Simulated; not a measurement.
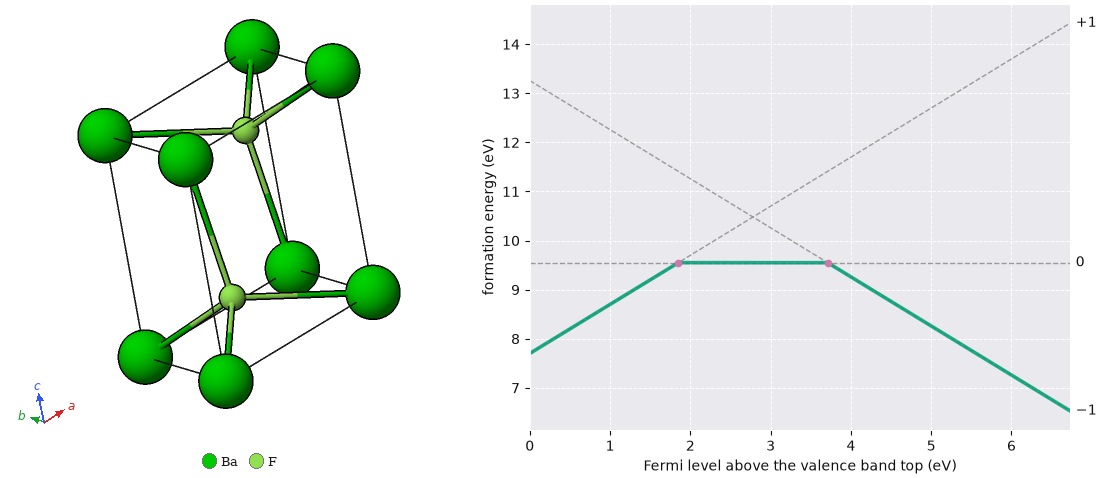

Computed with an electronic-structure code: charge states of a point defect in a periodic supercell, each relaxed, energies over the elements' standard states with the Fermi level at the host's valence band top, point-charge and potential alignment terms added, no band filling term, levels over that top; plane waves with PAW datasets; energies extrapolated to zero smearing. Level: PBE, allowed.

host atoms in supercell 48; wave cutoff 420 eV; k mesh 2×2×2; occupations Gaussian; smearing width 0.01 eV; k shift (0.5, 0.5, 0.5) (mesh steps); start displacement 0 Å; defect kind substitution; removed element Ba; added element Ni; defect place (0, 0, 0) (fraction of the host cell vector); host gap 6.731 eV; static dielectric xx yy zz (9.09, 9.09, 9.09).

Cell as given: a = 4.416 Å, b = 4.416 Å, c = 4.416 Å, α = 60.00°, β = 60.00°, γ = 60.00°; 3 atoms.

Formation energy of each charge state against the Fermi level for substitution (removed Ba, added Ni) in BaF₂. The thick line follows the lowest charge state; the axis spans the host's computed gap. The cell is drawn beside the plot.

The stable charge changes at 1.85 eV (+1/0) and 3.71 eV (0/−1) above the valence band top. The lowest state is +1 at the valence band top, 0 at mid-gap and −1 at the conduction band bottom, 6.73 eV higher. With the Fermi level at mid-gap the formation energy is 9.6 eV against the elements' standard states.

Note: another magnetic order may lie lower; charged cell in a neutralising background; coarse k mesh; narrow smearing for a metal; potential alignment in doubt; small supercell; symmetry that the supercell leaves at the site kept.

Wall-clock times with 48 atoms in the input: PBE single point, 5.7 s on 4 threads of Intel Xeon Platinum 8488C (Sapphire Rapids); PBE relaxation (3 runs), 3.9 to 4.7 min each on 4 threads (processor not recorded). Launch command: `dft run input.yaml --threads 4 --pin off --max-ram 6144MiB --backend cpu --events-out ev --progress --plain --runs-dir out`. Each time covers all that its run computed. Some machines were shared with other jobs. The program was a development build.
